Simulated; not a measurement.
**Nudged elastic band of CuSi32 (charge +1) (part 3 of 3)**

CuSi32 (defect cell, 33 atoms in the cell, total charge +1); DFT PBE, scalar-relativistic, plane waves, PAW, no spin polarisation; cutoff 420 eV, 2×2×2 k-mesh, Gaussian smearing of 0.02 eV. The structure derives from a Materials Project entry. It belongs to a series of runs on one base structure; here: climbing-image band for the jump of Cu by 2.34 A.

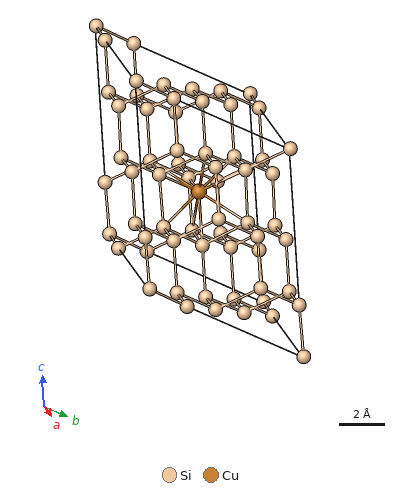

*The structure as given in the input (ball-and-stick view of the cell of the calculation, seen slightly off an axis). An atom can appear more than once, as a periodic image.*

## The last band as extended XYZ, continued
```
33
Lattice="5.4701 -5.4701 -5.4701 -5.4701 -5.4701 5.4701 -5.4701 5.4701 -5.4701" Properties=species:S:1:pos:R:3:forces:R:3 image=3 energy=-26976.33123
Si   -1.3834   -6.8302    1.3599    0.0010   0.0058  -0.0058
Si   -1.4024    1.3396   -6.8100    0.0018  -0.0035   0.0035
Si   -1.2799   -1.3444   -4.1256    0.0328   0.0026  -0.0040
Si   -4.0973   -4.0976    1.3763   -0.0043  -0.0030  -0.0037
Si   -1.3695   -4.1008   -1.3696   -0.0007   0.0007  -0.0008
Si    1.3764   -1.3730   -1.3727   -0.0038   0.0043   0.0029
Si   -4.1102    1.3831   -4.1102   -0.0059  -0.0011  -0.0059
Si   -6.8427   -1.3766    1.3727    0.0030   0.0037  -0.0043
Si   -4.1256   -1.3445   -1.2802   -0.0033   0.0026   0.0321
Si   -1.3399    1.4022   -1.3399    0.0036  -0.0018   0.0035
Si   -1.3726   -1.3730    1.3763    0.0030   0.0043  -0.0037
Si   -4.1258   -4.1906   -4.1257   -0.0038  -0.0346  -0.0045
Si   -6.8099    1.3396   -1.4024    0.0036  -0.0035   0.0015
Si    1.3728   -1.3766   -6.8428   -0.0043   0.0038   0.0030
Si    1.3763   -4.0976   -4.0974   -0.0037  -0.0030  -0.0042
Si    1.3599   -6.8302   -1.3835   -0.0059   0.0058   0.0010
Si   -2.7440   -5.4753    2.7296    0.0038   0.0029   0.0043
Si   -8.2105   -2.7263    0.0050    0.0043  -0.0038  -0.0030
Si   -2.7121    0.0873   -2.7121    0.0030   0.0318   0.0027
Si   -5.4651   -2.7299    2.7261   -0.0030  -0.0043   0.0037
Si   -2.7275   -2.7427    0.0157    0.0059  -0.0059  -0.0011
Si   -5.4979   -5.5050   -5.4980   -0.0036   0.0015  -0.0035
Si   -5.4651    2.7437   -2.7404   -0.0030  -0.0037   0.0043
Si   -2.7275   -5.4861   -2.7276    0.0059   0.0010   0.0058
Si   -5.4978    0.0275    0.0347   -0.0036   0.0035  -0.0018
Si   -2.7440   -8.2000    0.0050    0.0037  -0.0042  -0.0030
Si    2.7297   -5.4753   -2.7441    0.0043   0.0030   0.0038
Si   -5.5579   -2.7581   -2.7119   -0.0332  -0.0042   0.0028
Si   -2.7119   -2.7582   -5.5580    0.0035  -0.0046  -0.0345
Si   -5.4353   -5.4425   -0.0279   -0.0018   0.0036  -0.0035
Si    0.0158   -2.7427   -2.7276   -0.0010  -0.0059   0.0059
Si    0.0019   -5.4722    0.0018    0.0007  -0.0008   0.0008
Cu   -3.4190   -2.0524   -3.4198    0.0011   0.0068   0.0057
33
Lattice="5.4701 -5.4701 -5.4701 -5.4701 -5.4701 5.4701 -5.4701 5.4701 -5.4701" Properties=species:S:1:pos:R:3:forces:R:3 image=4 energy=-26976.35193
Si   -1.3863   -6.8359    1.3656   -0.0027   0.0007  -0.0007
Si   -1.4144    1.3295   -6.7998    0.0048  -0.0086   0.0086
Si   -1.3077   -1.3589   -4.1112    0.0048  -0.0049   0.0038
Si   -4.1022   -4.0968    1.3684   -0.0021  -0.0034  -0.0045
Si   -1.3666   -4.1037   -1.3666    0.0065  -0.0066   0.0065
Si    1.3684   -1.3681   -1.3735   -0.0046   0.0021   0.0033
Si   -4.1044    1.3860   -4.1045   -0.0009   0.0027  -0.0008
Si   -6.8435   -1.3686    1.3679    0.0033   0.0045  -0.0021
Si   -4.1112   -1.3590   -1.3078    0.0041  -0.0048   0.0046
Si   -1.3299    1.4140   -1.3299    0.0087  -0.0049   0.0086
Si   -1.3735   -1.3681    1.3684    0.0033   0.0021  -0.0045
Si   -4.1113   -4.1628   -4.1113    0.0040  -0.0062   0.0036
Si   -6.7998    1.3295   -1.4144    0.0088  -0.0086   0.0046
Si    1.3679   -1.3687   -6.8436   -0.0021   0.0046   0.0033
Si    1.3684   -4.0968   -4.1022   -0.0045  -0.0034  -0.0021
Si    1.3657   -6.8360   -1.3863   -0.0008   0.0007  -0.0027
Si   -2.7499   -5.4735    2.7259    0.0024   0.0021   0.0053
Si   -8.2142   -2.7204    0.0032    0.0053  -0.0024  -0.0021
Si   -2.6976    0.0932   -2.6976    0.0094   0.0324   0.0093
Si   -5.4669   -2.7262    2.7202   -0.0021  -0.0052   0.0023
Si   -2.7258   -2.7445    0.0082    0.0074  -0.0075  -0.0048
Si   -5.4844   -5.4890   -5.4844    0.0039   0.0018   0.0040
Si   -5.4669    2.7496   -2.7441   -0.0021  -0.0024   0.0052
Si   -2.7258   -5.4786   -2.7258    0.0074   0.0047   0.0074
Si   -5.4843    0.0140    0.0188    0.0038  -0.0039  -0.0020
Si   -2.7499   -8.1963    0.0032    0.0024  -0.0052  -0.0021
Si    2.7260   -5.4735   -2.7500    0.0053   0.0021   0.0025
Si   -5.5639   -2.7727   -2.6972   -0.0341  -0.0111   0.0097
Si   -2.6972   -2.7728   -5.5639    0.0102  -0.0115  -0.0349
Si   -5.4513   -5.4560   -0.0143   -0.0021  -0.0039   0.0039
Si    0.0082   -2.7445   -2.7258   -0.0047  -0.0074   0.0074
Si    0.0057   -5.4761    0.0057    0.0087  -0.0087   0.0086
Cu   -3.6455   -1.8262   -3.6459   -0.0516   0.0599  -0.0492
33
Lattice="5.4701 -5.4701 -5.4701 -5.4701 -5.4701 5.4701 -5.4701 5.4701 -5.4701" Properties=species:S:1:pos:R:3:forces:R:3 image=5 energy=-26976.40240
Si   -1.3859   -6.8433    1.3730   -0.0028  -0.0036   0.0035
Si   -1.4155    1.3264   -6.7967    0.0080  -0.0086   0.0087
Si   -1.3410   -1.3669   -4.1034   -0.0130  -0.0049   0.0044
Si   -4.1056   -4.0964    1.3631    0.0005  -0.0037  -0.0034
Si   -1.3682   -4.1022   -1.3681    0.0084  -0.0083   0.0083
Si    1.3630   -1.3647   -1.3738   -0.0035  -0.0006   0.0036
Si   -4.0972    1.3857   -4.0972    0.0034   0.0029   0.0035
Si   -6.8439   -1.3633    1.3646    0.0036   0.0034   0.0006
Si   -4.1034   -1.3669   -1.3410    0.0043  -0.0048  -0.0130
Si   -1.3269    1.4150   -1.3269    0.0087  -0.0080   0.0086
Si   -1.3738   -1.3647    1.3631    0.0036  -0.0005  -0.0035
Si   -4.1034   -4.1294   -4.1034    0.0044   0.0125   0.0042
Si   -6.7968    1.3264   -1.4154    0.0088  -0.0086   0.0079
Si    1.3645   -1.3633   -6.8439    0.0006   0.0034   0.0036
Si    1.3630   -4.0964   -4.1055   -0.0034  -0.0037   0.0006
Si    1.3730   -6.8433   -1.3858    0.0035  -0.0037  -0.0028
Si   -2.7507   -5.4703    2.7256    0.0032   0.0006   0.0062
Si   -8.2146   -2.7197    0.0000    0.0063  -0.0032  -0.0006
Si   -2.6891    0.0775   -2.6891    0.0055   0.0000   0.0056
Si   -5.4702   -2.7259    2.7196   -0.0006  -0.0062   0.0030
Si   -2.7277   -2.7426    0.0006    0.0049  -0.0049  -0.0055
Si   -5.4730   -5.4776   -5.4730    0.0073   0.0008   0.0073
Si   -5.4701    2.7504   -2.7444   -0.0006  -0.0031   0.0062
Si   -2.7277   -5.4709   -2.7277    0.0049   0.0055   0.0049
Si   -5.4729    0.0026    0.0074    0.0072  -0.0073  -0.0009
Si   -2.7506   -8.1960   -0.0001    0.0031  -0.0062  -0.0006
Si    2.7256   -5.4703   -2.7507    0.0063   0.0006   0.0032
Si   -5.5482   -2.7814   -2.6886   -0.0015  -0.0072   0.0059
Si   -2.6886   -2.7814   -5.5482    0.0060  -0.0073  -0.0017
Si   -5.4627   -5.4675   -0.0028   -0.0010  -0.0073   0.0072
Si    0.0005   -2.7426   -2.7276   -0.0054  -0.0049   0.0049
Si    0.0050   -5.4753    0.0051    0.0064  -0.0065   0.0063
Cu   -3.8738   -1.5985   -3.8738   -0.0867   0.0934  -0.0863
33
Lattice="5.4701 -5.4701 -5.4701 -5.4701 -5.4701 5.4701 -5.4701 5.4701 -5.4701" Properties=species:S:1:pos:R:3:forces:R:3 image=6 energy=-26976.45026
Si   -1.3814   -6.8388    1.3685   -0.0002  -0.0005   0.0004
Si   -1.4006    1.3342   -6.8042    0.0020   0.0009  -0.0017
Si   -1.3535   -1.3684   -4.1022    0.0003  -0.0004   0.0000
Si   -4.1024   -4.1025    1.3674    0.0000  -0.0002   0.0003
Si   -1.3970   -4.0730   -1.3970    0.0000  -0.0008   0.0002
Si    1.3674   -1.3675   -1.3676    0.0002  -0.0007   0.0003
Si   -4.1019    1.3815   -4.1018    0.0002  -0.0012   0.0004
Si   -6.8376   -1.3673    1.3677    0.0001  -0.0007   0.0000
Si   -4.1025   -1.3684   -1.3534    0.0001  -0.0004   0.0004
Si   -1.3353    1.3995   -1.3354   -0.0005  -0.0020  -0.0002
Si   -1.3676   -1.3675    1.3673    0.0004  -0.0007   0.0003
Si   -4.1024   -4.1170   -4.1021    0.0002   0.0010   0.0002
Si   -6.8045    1.3346   -1.4003   -0.0015   0.0004   0.0020
Si    1.3677   -1.3673   -6.8376   -0.0002  -0.0008   0.0000
Si    1.3675   -4.1025   -4.1025    0.0000  -0.0003   0.0002
Si    1.3683   -6.8388   -1.3814    0.0004  -0.0005   0.0001
Si   -2.7424   -5.4710    2.7341    0.0014  -0.0002   0.0004
Si   -8.2061   -2.7273    0.0011    0.0005  -0.0018  -0.0003
Si   -2.6951    0.0403   -2.6950    0.0029   0.0023   0.0024
Si   -5.4694   -2.7344    2.7275   -0.0003  -0.0004   0.0017
Si   -2.7349   -2.7352    0.0070    0.0002  -0.0001  -0.0006
Si   -5.4693   -5.4773   -5.4693    0.0002   0.0004   0.0004
Si   -5.4691    2.7429   -2.7359   -0.0004  -0.0020   0.0005
Si   -2.7348   -5.4770   -2.7348    0.0000   0.0002   0.0001
Si   -5.4689   -0.0011    0.0073    0.0001  -0.0005  -0.0006
Si   -2.7425   -8.2045    0.0007    0.0015  -0.0005  -0.0001
Si    2.7340   -5.4711   -2.7425    0.0003  -0.0001   0.0015
Si   -5.5119   -2.7765   -2.6937   -0.0001  -0.0020   0.0021
Si   -2.6941   -2.7763   -5.5115    0.0028  -0.0022  -0.0011
Si   -5.4627   -5.4714    0.0013   -0.0008  -0.0004   0.0002
Si    0.0071   -2.7352   -2.7349   -0.0008  -0.0001   0.0002
Si   -0.0368   -5.4333   -0.0368   -0.0029   0.0040  -0.0033
Cu   -4.0967   -1.3782   -4.0958   -0.0060   0.0104  -0.0064
```

This output came from the following input.

## Input file
```yaml
crystal:
  lattice:
    - [5.470093659, -5.470093659, -5.470093659]
    - [-5.470093659, -5.470093659, 5.470093659]
    - [-5.470093659, 5.470093659, -5.470093659]
  atoms:
    - { symbol: Si, position: [0.5000007137, 0.7506264003, 0.0006554648] }
    - { symbol: Si, position: [0.4999895235, 0.000555542, 0.750768607] }
    - { symbol: Si, position: [0.5000228113, 0.242468952, 0.4999861785] }
    - { symbol: Si, position: [0.24919704, 0.7498307905, 0.2492051968] }
    - { symbol: Si, position: [0.5000018438, 0.5000067737, 0.2432758927] }
    - { symbol: Si, position: [0.2501851999, -0.0005860637, -0.000584672] }
    - { symbol: Si, position: [0.2493663384, 0.2493645166, 0.7500316837] }
    - { symbol: Si, position: [0.0006196241, 0.7507378001, 0.5000032498] }
    - { symbol: Si, position: [0.2426601439, 0.5000100394, 0.4999770682] }
    - { symbol: Si, position: [-0.000555632, -0.0005489444, 0.2502383579] }
    - { symbol: Si, position: [-0.0006181634, 0.25018617, -0.0006098631] }
    - { symbol: Si, position: [0.7576168581, 0.7576063351, 0.7575765164] }
    - { symbol: Si, position: [0.0005865176, 0.4999969099, 0.7507301748] }
    - { symbol: Si, position: [0.7507535559, 0.0005895366, 0.4999974342] }
    - { symbol: Si, position: [0.7498799958, 0.2492477423, 0.2492541918] }
    - { symbol: Si, position: [0.7506087797, 0.4999992242, 0.0006469998] }
    - { symbol: Si, position: [0.25000291, 0.749992689, -2.33626e-05] }
    - { symbol: Si, position: [0.2499992863, 1.0000080565, 0.7500025658] }
    - { symbol: Si, position: [0.248799533, 0.2487489478, 0.5001103856] }
    - { symbol: Si, position: [-4.25076e-05, 0.749985728, 0.2499813028] }
    - { symbol: Si, position: [0.2486599342, 0.5000106746, 0.248799004] }
    - { symbol: Si, position: [1.0060644575, 1.0060775571, 1.0061007246] }
    - { symbol: Si, position: [2.6713e-06, 0.2500007758, 0.7499846863] }
    - { symbol: Si, position: [0.7513832016, 0.7513600713, 0.500202095] }
    - { symbol: Si, position: [-0.0058681722, 0.4999934748, 0.5000124704] }
    - { symbol: Si, position: [0.7499858676, 0.999978312, 0.2499886386] }
    - { symbol: Si, position: [0.7499733203, 0.2500099884, -1.15983e-05] }
    - { symbol: Si, position: [0.5000732203, 0.7512762827, 0.7513704616] }
    - { symbol: Si, position: [0.7513027929, 0.5000238621, 0.7513663309] }
    - { symbol: Si, position: [0.4999787487, 0.9939711904, 0.5000130661] }
    - { symbol: Si, position: [0.5000351133, 0.2486577163, 0.248842241] }
    - { symbol: Si, position: [0.4999894561, 0.499997044, -0.0054049033] }
    - { symbol: Cu, position: [0.5004383373, 0.5000798852, 0.5015963763] }
total_charge: 1
basis:
  ecutwfc: 420
  xc_grid: 2
kpoints:
  mp_grid: { grid: [2, 2, 2], shift: [0.5, 0.5, 0.5] }
hamiltonian:
  xc: pbe
scf:
  occupations: { method: gaussian, width: 0.02 }
output:
  forces: true
neb:
  images: 5
  f_tol: 0.05
  max_iterations: 70
  order_check: false
  final_atoms:
    - { symbol: Si, position: [0.5000231303, 0.7513832016, 0.0011811065] }
    - { symbol: Si, position: [0.4999869005, 0.0060644575, 0.7499637329] }
    - { symbol: Si, position: [0.5000505851, 0.248799533, 0.4986891473] }
    - { symbol: Si, position: [0.2500075556, 0.7499858676, 0.249997229] }
    - { symbol: Si, position: [0.4999924121, 0.4999894561, 0.2553943594] }
    - { symbol: Si, position: [0.2500018956, 2.6713e-06, 1.79851e-05] }
    - { symbol: Si, position: [0.2486492596, 0.2486599342, 0.7498609303] }
    - { symbol: Si, position: [-3.66681e-05, 0.7499733203, 0.4999849187] }
    - { symbol: Si, position: [0.2487969376, 0.5000732203, 0.4987027588] }
    - { symbol: Si, position: [-0.005861647, -0.0058681722, 0.2441193573] }
    - { symbol: Si, position: [1.0221e-05, 0.25000291, 2.62727e-05] }
    - { symbol: Si, position: [0.7512789308, 0.7513027929, 0.7499364621] }
    - { symbol: Si, position: [0.0060075583, 0.4999787487, 0.7499656826] }
    - { symbol: Si, position: [0.7499717644, -4.25076e-05, 0.4999761896] }
    - { symbol: Si, position: [0.7499912298, 0.2499992863, 0.2499967206] }
    - { symbol: Si, position: [0.7513773971, 0.5000351133, 0.0011928723] }
    - { symbol: Si, position: [0.2501640193, 0.7507535559, 0.0007561217] }
    - { symbol: Si, position: [0.2491956665, 0.9993818366, 0.7499916997] }
    - { symbol: Si, position: [0.2426501044, 0.2426601439, 0.4926830757] }
    - { symbol: Si, position: [0.0006322535, 0.7498799958, 0.250625804] }
    - { symbol: Si, position: [0.2493743133, 0.5000007137, 0.2493452489] }
    - { symbol: Si, position: [1.0005896077, 1.0005865176, 0.9998563428] }
    - { symbol: Si, position: [-0.0006337505, 0.24919704, 0.7499918433] }
    - { symbol: Si, position: [0.7506095555, 0.7506087797, 0.49996178] }
    - { symbol: Si, position: [-0.0005660185, 0.4999895235, 0.4992209165] }
    - { symbol: Si, position: [0.749881824, 1.0006196241, 0.2506163743] }
    - { symbol: Si, position: [0.7507712635, 0.2501851999, 0.0007698718] }
    - { symbol: Si, position: [0.500010523, 0.7576168581, 0.7500403417] }
    - { symbol: Si, position: [0.7575538593, 0.5000228113, 0.7500366328] }
    - { symbol: Si, position: [0.4999933124, 0.999444368, 0.49920601] }
    - { symbol: Si, position: [0.5000018218, 0.2493663384, 0.2493346547] }
    - { symbol: Si, position: [0.4999950701, 0.5000018438, 0.006725951] }
    - { symbol: Cu, position: [0.5003584522, 0.5004383373, 0.7488419611] }
```

Launched with:
```bash
dft run input.yaml --threads 4 --pin off --max-ram 10240MiB --backend cpu --events-out ev --progress --plain --runs-dir out
```

## Summary

- outcome: converged
- highest image above the start: 0.119 eV
- highest image above the end: 0.119 eV
- electrons treated: 146
- hardware: 4 threads of AMD EPYC (Zen 5), 32 GiB of memory available, shared host
- wall time: 92 s (CPU time 4.3 min)
- peak memory: 3 GiB

## Notes

The cell is charged and computed with a neutralising background, so its energy and pressure depend on the cell and aren't those of a real crystal. The order of the saddle point was not checked.
